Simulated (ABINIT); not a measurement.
Geometry relaxation of AgRh (part 3 of 3)

The same run, continued: AgRh (P-6m2, 2 atoms in the cell); Kohn-Sham DFT of a periodic cell, LDA, JTH PAW LDA v2.0, no spin polarisation (ABINIT 10.8.3); cutoff 462.59 eV, 11×11×6 k-mesh, fermi-dirac of 0.05 eV. The structure derives from a Materials Project entry.

Geometry of the input (Å; fractional positions):
```
2.7776  0.0000  0.0000
-1.3888  2.4055  0.0000
0.0000  0.0000  4.8086
Ag 0.0000  0.0000  0.5000
Rh 0.6667  0.3333  0.0000
```

Log, continued:
```
--- !ResultsGS
iteration_state: {dtset: 1, itime: 5, icycle: 1, }
comment   : Summary of ground state results
lattice_vectors:
- [  5.0955210,   0.0000000,   0.0000000, ]
- [ -2.5477605,   4.4128506,   0.0000000, ]
- [  0.0000000,   0.0000000,   8.7801184, ]
lattice_lengths: [   5.09552,    5.09552,    8.78012, ]
lattice_angles: [ 90.000,  90.000, 120.000, ] # degrees, (23, 13, 12)
lattice_volume:   1.9742775E+02
convergence: {deltae: -2.586E-12, res2:  3.355E-10, residm:  4.491E-07, diffor: null, }
etotal    :  -1.49996030E+02
entropy   :   0.00000000E+00
fermie    :   3.50823982E-01
cartesian_stress_tensor: # hartree/bohr^3
- [ -9.31437719E-06,   0.00000000E+00,   0.00000000E+00, ]
- [  0.00000000E+00,  -9.31437878E-06,   0.00000000E+00, ]
- [  0.00000000E+00,   0.00000000E+00,   3.22734836E-05, ]
pressure_GPa:  -1.3381E-01
xred      :
- [ -3.6790E-29,  -1.8395E-29,   5.0000E-01, Ag]
- [  6.6667E-01,   3.3333E-01,   0.0000E+00, Rh]
cartesian_forces: # hartree/bohr
- [ -2.11373496E-28,  -1.22036545E-28,  -0.00000000E+00, ]
- [  2.11373496E-28,   1.22036545E-28,  -0.00000000E+00, ]
force_length_stats: {min:   2.44073090E-28, max:   2.44073090E-28, mean:   2.44073090E-28, }
...

 Integrated electronic density in atomic spheres:
 ------------------------------------------------
 Atom  Sphere_radius  Integrated_density
    1        2.51516         10.01705041
    2        2.21251         14.82963433

---OUTPUT-----------------------------------------------------------------------

 Cartesian coordinates (xcart) [bohr]
 -1.40597045454306E-28 -8.11737420388509E-29  4.39005922208024E+00
  2.54776050303672E+00  1.47095021228538E+00  0.00000000000000E+00
 Reduced coordinates (xred)
 -3.67897074798207E-29 -1.83948537394146E-29  5.00000000000000E-01
  6.66666666666667E-01  3.33333333333333E-01  0.00000000000000E+00
 Cartesian forces (fcart) [Ha/bohr]; max,rms= 2.11373E-28 1.40916E-28 (free atoms)
 -2.11373496052316E-28 -1.22036544843164E-28 -0.00000000000000E+00
  2.11373496052316E-28  1.22036544843164E-28 -0.00000000000000E+00
 Gradient of E wrt nuclear positions in reduced coordinates (gred)
  1.07705808926175E-27 -8.22895896850791E-44  0.00000000000000E+00
 -1.07705808926175E-27  8.22895896850791E-44 -0.00000000000000E+00
 Scale of Primitive Cell (acell) [bohr]
  5.09552100607343E+00  5.09552100614210E+00  8.78011844416049E+00
 Real space primitive translations (rprimd) [bohr]
  5.09552100607343E+00  0.00000000000000E+00  0.00000000000000E+00
 -2.54776050303672E+00  4.41285063685613E+00  0.00000000000000E+00
  0.00000000000000E+00  0.00000000000000E+00  8.78011844416049E+00
 Unitary Cell Volume (ucvol) [Bohr^3]=  1.97427751273716E+02
 Angles (23,13,12)= [degrees]
  9.00000000000000E+01  9.00000000000000E+01  1.19999999999554E+02
 Lengths [Bohr]
  5.09552100607343E+00  5.09552100614210E+00  8.78011844416049E+00
 Stress tensor in cartesian coordinates (strten) [Ha/bohr^3]
 -9.31437719344647E-06  0.00000000000000E+00  0.00000000000000E+00
  0.00000000000000E+00 -9.31437877601388E-06  0.00000000000000E+00
  0.00000000000000E+00  0.00000000000000E+00  3.22734835637092E-05
 Total energy (etotal) [Ha]= -1.49996030028441E+02

 Difference of energy with previous step (new-old):
           Absolute (Ha)=-1.17852E-05
           Relative     =-7.85699E-08

--- Iteration: ( 6/60) Internal Cycle: (1/1)
--------------------------------------------------------------------------------

---SELF-CONSISTENT-FIELD CONVERGENCE--------------------------------------------

--- !BeginCycle
iteration_state: {dtset: 1, itime: 6, icycle: 1, }
solver: {iscf: 17, nstep: 100, nline: 4, wfoptalg: 10, }
tolerances: {tolvrs: 1.00E-09, }
...

     iter   Etot(hartree)      deltaE(h)  residm     nres2
 ETOT  1  -149.99630293813    -1.500E+02 1.166E+00 9.446E-02
 ETOT  2  -149.99611399795     1.889E-04 4.049E-01 2.216E-02
 ETOT  3  -149.99608120937     3.279E-05 2.248E-03 1.489E-02
 ETOT  4  -149.99604429104     3.692E-05 6.864E-04 1.591E-04
 ETOT  5  -149.99604523226    -9.412E-07 1.241E-04 2.977E-05
 ETOT  6  -149.99604517358     5.868E-08 1.220E-05 1.286E-06
 ETOT  7  -149.99604517305     5.274E-10 6.256E-07 4.757E-08
 ETOT  8  -149.99604517299     5.994E-11 7.056E-07 3.265E-09
 ETOT  9  -149.99604517300    -3.666E-12 6.488E-07 1.846E-09
 ETOT 10  -149.99604517299     5.514E-12 4.350E-07 2.229E-11

 At SCF step   10       nres2   =  2.23E-11 < tolvrs=  1.00E-09 =>converged.

 Cartesian components of stress tensor (hartree/bohr^3)
  sigma(1 1)= -2.53583393E-07  sigma(3 2)=  0.00000000E+00
  sigma(2 2)= -2.53584980E-07  sigma(3 1)=  0.00000000E+00
  sigma(3 3)= -1.30600040E-07  sigma(2 1)=  0.00000000E+00

--- !ResultsGS
iteration_state: {dtset: 1, itime: 6, icycle: 1, }
comment   : Summary of ground state results
lattice_vectors:
- [  5.1026889,   0.0000000,   0.0000000, ]
- [ -2.5513445,   4.4190582,   0.0000000, ]
- [  0.0000000,   0.0000000,   8.7455720, ]
lattice_lengths: [   5.10269,    5.10269,    8.74557, ]
lattice_angles: [ 90.000,  90.000, 120.000, ] # degrees, (23, 13, 12)
lattice_volume:   1.9720460E+02
convergence: {deltae:  5.514E-12, res2:  2.229E-11, residm:  4.350E-07, diffor: null, }
etotal    :  -1.49996045E+02
entropy   :   0.00000000E+00
fermie    :   3.51434825E-01
cartesian_stress_tensor: # hartree/bohr^3
- [ -2.53583393E-07,   0.00000000E+00,   0.00000000E+00, ]
- [  0.00000000E+00,  -2.53584980E-07,   0.00000000E+00, ]
- [  0.00000000E+00,   0.00000000E+00,  -1.30600040E-07, ]
pressure_GPa:   6.2546E-03
xred      :
- [ -2.5017E-28,  -1.2508E-28,   5.0000E-01, Ag]
- [  6.6667E-01,   3.3333E-01,   0.0000E+00, Rh]
cartesian_forces: # hartree/bohr
- [ -0.00000000E+00,  -0.00000000E+00,  -0.00000000E+00, ]
- [ -0.00000000E+00,  -0.00000000E+00,  -0.00000000E+00, ]
force_length_stats: {min:   0.00000000E+00, max:   0.00000000E+00, mean:   0.00000000E+00, }
...

 Integrated electronic density in atomic spheres:
 ------------------------------------------------
 Atom  Sphere_radius  Integrated_density
    1        2.51516         10.00460426
    2        2.21251         14.82785159

---OUTPUT-----------------------------------------------------------------------

 Cartesian coordinates (xcart) [bohr]
 -9.57391389695939E-28 -5.52750176550848E-28  4.37278600747950E+00
  2.55134445120673E+00  1.47301940572613E+00  0.00000000000000E+00
 Reduced coordinates (xred)
 -2.50166505802986E-28 -1.25083252898121E-28  5.00000000000000E-01
  6.66666666666667E-01  3.33333333333333E-01  0.00000000000000E+00
 Cartesian forces (fcart) [Ha/bohr]; max,rms= 0.00000E+00 0.00000E+00 (free atoms)
 -0.00000000000000E+00 -0.00000000000000E+00 -0.00000000000000E+00
 -0.00000000000000E+00 -0.00000000000000E+00 -0.00000000000000E+00
 Gradient of E wrt nuclear positions in reduced coordinates (gred)
  0.00000000000000E+00  0.00000000000000E+00  0.00000000000000E+00
  0.00000000000000E+00  0.00000000000000E+00  0.00000000000000E+00
 Scale of Primitive Cell (acell) [bohr]
  5.10268890241347E+00  5.10268890248224E+00  8.74557201495899E+00
 Real space primitive translations (rprimd) [bohr]
  5.10268890241347E+00  0.00000000000000E+00  0.00000000000000E+00
 -2.55134445120673E+00  4.41905821717840E+00  0.00000000000000E+00
  0.00000000000000E+00  0.00000000000000E+00  8.74557201495899E+00
 Unitary Cell Volume (ucvol) [Bohr^3]=  1.97204597098324E+02
 Angles (23,13,12)= [degrees]
  9.00000000000000E+01  9.00000000000000E+01  1.19999999999554E+02
 Lengths [Bohr]
  5.10268890241347E+00  5.10268890248224E+00  8.74557201495899E+00
 Stress tensor in cartesian coordinates (strten) [Ha/bohr^3]
 -2.53583393110268E-07  0.00000000000000E+00  0.00000000000000E+00
  0.00000000000000E+00 -2.53584979570398E-07  0.00000000000000E+00
  0.00000000000000E+00  0.00000000000000E+00 -1.30600039893736E-07
 Total energy (etotal) [Ha]= -1.49996045172991E+02

 Difference of energy with previous step (new-old):
           Absolute (Ha)=-1.51446E-05
           Relative     =-1.00966E-07

 At Broyd/MD step   6, gradients are converged :
  max grad (force/stress) = 2.5358E-05 < tolmxf= 5.0000E-05 ha/bohr (free atoms)

================================================================================

 ----iterations are completed or convergence reached----

 Mean square residual over all n,k,spin=   44.812E-11; max=  43.501E-08
 reduced coordinates (array xred) for    2 atoms
      -0.000000000000     -0.000000000000      0.500000000000
       0.666666666667      0.333333333333      0.000000000000
 rms dE/dt=  0.0000E+00; max dE/dt=  0.0000E+00; dE/dt below (all hartree)
    1       0.000000000000      0.000000000000      0.000000000000
    2       0.000000000000      0.000000000000      0.000000000000

 cartesian coordinates (angstrom) at end:
    1     -0.00000000000000    -0.00000000000000     2.31397870174383
    2      1.35011333982649     0.77948830019934     0.00000000000000

 cartesian forces (hartree/bohr) at end:
    1     -0.00000000000000    -0.00000000000000    -0.00000000000000
    2     -0.00000000000000    -0.00000000000000    -0.00000000000000
 frms,max,avg= 0.0000000E+00 0.0000000E+00   0.000E+00  0.000E+00  0.000E+00 h/b

 cartesian forces (eV/Angstrom) at end:
    1     -0.00000000000000    -0.00000000000000    -0.00000000000000
    2     -0.00000000000000    -0.00000000000000    -0.00000000000000
 frms,max,avg= 0.0000000E+00 0.0000000E+00   0.000E+00  0.000E+00  0.000E+00 e/A
 length scales=  5.102688902413  5.102688902482  8.745572014959 bohr
              =  2.700226679653  2.700226679689  4.627957403488 angstroms
 Fermi (or HOMO) energy (hartree) =   0.35143   Average Vxc (hartree)=  -0.49288
 Eigenvalues (hartree) for nkpt=  64  k points:
 kpt#   1, nband= 18, wtk=  0.00138, kpt=  0.0000  0.0000  0.0000 (reduced coord)
  -2.51180   -1.32900   -1.32600   -1.32600    0.05881    0.11757    0.18220    0.18220
   0.21805    0.23107    0.23107    0.27529    0.27529    0.35084    0.35658    0.35658
   0.57535    0.97344
      occupation numbers for kpt#   1
   2.00000    2.00000    2.00000    2.00000    2.00000    2.00000    2.00000    2.00000
   2.00000    2.00000    2.00000    2.00000    2.00000    1.15967    0.11483    0.11483
   0.00000    0.00000
 prteigrs : prtvol=0 or 1, do not print more k-points.

--- !EnergyTerms
iteration_state     : {dtset: 1, itime: 6, icycle: 1, }
comment             : Components of total free energy in Hartree
kinetic             :  2.51461179007513E+01
hartree             :  2.80256010521535E+01
xc                  : -1.72774783481798E+01
Ewald energy        : -1.24419664648612E+02
psp_core            :  8.70561030472308E+00
local_psp           : -9.58044862781677E+01
PAW spherical_terms :  2.56290983931321E+01
internal            : -1.49995201624200E+02
'-kT*entropy'       : -8.44221869481271E-04
total_energy        : -1.49996045846069E+02
total_energy_eV     : -4.08160033888726E+03
...

--- !EnergyTermsDC
iteration_state     : {dtset: 1, itime: 6, icycle: 1, }
comment             : '"Double-counting" decomposition of free energy'
band_energy         : -8.49941293721223E+00
Ewald energy        : -1.24419664648612E+02
psp_core            :  8.70561030472308E+00
xc_dc               : -3.46268350894012E+01
PAW spherical_terms :  8.84510141938058E+00
internal            : -1.49995200951122E+02
'-kT*entropy'       : -8.44221869481271E-04
total_energy_dc     : -1.49996045172991E+02
total_energy_dc_eV  : -4.08160032057188E+03
...

--- !EnergyTermsWithPAWCore
iteration_state     : {dtset: 1, itime: 6, icycle: 1, }
comment             : 'Components of total free energy, including PAW core contributions'
Total energy        : -1.00910742098449E+04
Total energy DC     : -1.00910742091718E+04
Total energy (eV)   : -2.74592117960946E+05
Total energy DC (eV): -2.74592117942631E+05
...

 Cartesian components of stress tensor (hartree/bohr^3)
  sigma(1 1)= -2.53583393E-07  sigma(3 2)=  0.00000000E+00
  sigma(2 2)= -2.53584980E-07  sigma(3 1)=  0.00000000E+00
  sigma(3 3)= -1.30600040E-07  sigma(2 1)=  0.00000000E+00

-Cartesian components of stress tensor (GPa)         [Pressure=  6.2546E-03 GPa]
- sigma(1 1)= -7.46068100E-03  sigma(3 2)=  0.00000000E+00
- sigma(2 2)= -7.46072768E-03  sigma(3 1)=  0.00000000E+00
- sigma(3 3)= -3.84238583E-03  sigma(2 1)=  0.00000000E+00

== END DATASET(S) ==============================================================
================================================================================

 -outvars: echo values of variables after computation  --------
            acell      5.1026889024E+00  5.1026889025E+00  8.7455720150E+00 Bohr
           etotal     -1.4999604517E+02
            fcart     -0.0000000000E+00 -0.0000000000E+00 -0.0000000000E+00
                      -0.0000000000E+00 -0.0000000000E+00 -0.0000000000E+00
            rprim      1.0000000000E+00  0.0000000000E+00  0.0000000000E+00
                      -4.9999999999E-01  8.6602540379E-01  0.0000000000E+00
                       0.0000000000E+00  0.0000000000E+00  1.0000000000E+00
           strten     -2.5358339311E-07 -2.5358497957E-07 -1.3060003989E-07
                       0.0000000000E+00  0.0000000000E+00  0.0000000000E+00
           xangst     -5.0662970500E-28 -2.9250279655E-28  2.3139787017E+00
                       1.3501133398E+00  7.7948830020E-01  0.0000000000E+00
             xred     -2.5016650580E-28 -1.2508325290E-28  5.0000000000E-01
                       6.6666666667E-01  3.3333333333E-01  0.0000000000E+00
 Calculation completed.
```

Trajectory as extended XYZ (Å, eV, eV/Å), 6 frames, from step=0 to step=5:
```
2
Lattice="2.7776 0.0000 0.0000 -1.3888 2.4055 0.0000 0.0000 0.0000 4.8086" Properties=species:S:1:pos:R:3:forces:R:3 step=0 energy=-4081.44511
Ag    0.0000    0.0000    2.4043    0.0000   0.0000   0.0000
Rh    1.3888    0.8018    0.0000    0.0000   0.0000   0.0000
2
Lattice="2.7332 0.0000 0.0000 -1.3666 2.3670 0.0000 0.0000 0.0000 4.7348" Properties=species:S:1:pos:R:3:forces:R:3 step=1 energy=-4081.55955
Ag    0.0000    0.0000    2.3674    0.0000   0.0000   0.0000
Rh    1.3666    0.7890    0.0000    0.0000   0.0000   0.0000
2
Lattice="2.6845 0.0000 0.0000 -1.3423 2.3249 0.0000 0.0000 0.0000 4.6419" Properties=species:S:1:pos:R:3:forces:R:3 step=2 energy=-4081.59743
Ag    0.0000    0.0000    2.3210    0.0000   0.0000   0.0000
Rh    1.3423    0.7750    0.0000    0.0000   0.0000   0.0000
2
Lattice="2.6950 0.0000 0.0000 -1.3475 2.3339 0.0000 0.0000 0.0000 4.6521" Properties=species:S:1:pos:R:3:forces:R:3 step=3 energy=-4081.59959
Ag    0.0000    0.0000    2.3261    0.0000   0.0000   0.0000
Rh    1.3475    0.7780    0.0000    0.0000   0.0000   0.0000
2
Lattice="2.6964 0.0000 0.0000 -1.3482 2.3352 0.0000 0.0000 0.0000 4.6462" Properties=species:S:1:pos:R:3:forces:R:3 step=4 energy=-4081.59991
Ag    0.0000    0.0000    2.3231    0.0000   0.0000   0.0000
Rh    1.3482    0.7784    0.0000    0.0000   0.0000   0.0000
2
Lattice="2.7002 0.0000 0.0000 -1.3501 2.3385 0.0000 0.0000 0.0000 4.6280" Properties=species:S:1:pos:R:3:forces:R:3 step=5 energy=-4081.60032
Ag    0.0000    0.0000    2.3140    0.0000   0.0000   0.0000
Rh    1.3501    0.7795    0.0000    0.0000   0.0000   0.0000
```

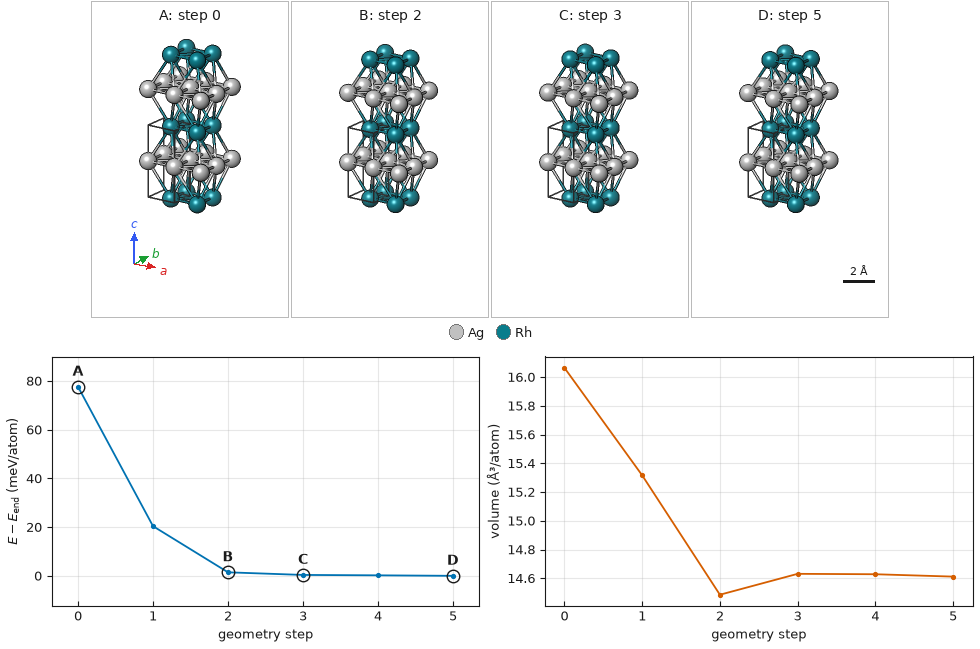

Figure 1. Frames of the relaxation (ball-and-stick view of the cell of the calculation, repeated 2 × 2 × 2, seen slightly off an axis) above the curves, on which the letters mark them (steps are counted from 0).

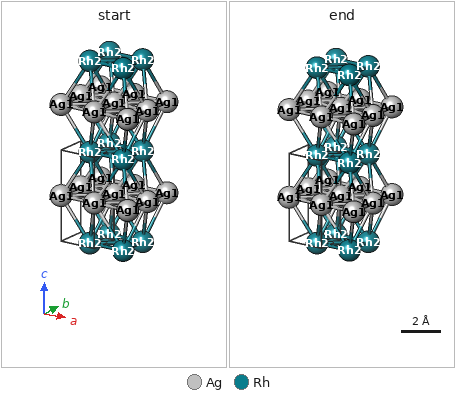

Figure 2. Before (left) and after (right) the relaxation, at one scale (ball-and-stick view of the cell of the calculation, repeated 2 × 2 × 2, seen slightly off an axis). Over 5 geometry steps the energy falls by 77.6 meV per atom. All forces vanish by symmetry, so only the cell relaxes. No atom moves by more than 0.005 Å relative to the cell. The drawn cell changes as follows: a = b 2.778 → 2.700 Å (−2.8 %), c 4.809 → 4.628 Å (−3.8 %); the volume changes by −9.0 %. Distances before and after: Ag1–Rh2 2.890 → 2.790 Å, Ag1–Ag1 2.778 → 2.700 Å, Rh2–Rh2 2.778 → 2.700 Å. The space group stays P-6m2 (No. 187). (Atoms are counted from 1 in the order of the input.)

Run time: the LDA cell relaxation behind this (2 atoms in its input) took 83 s on one thread of AMD EPYC 9R45 (Zen 5). The command was `abinit run.abi > log 2>&1`. The host was shared, so the time is rough.
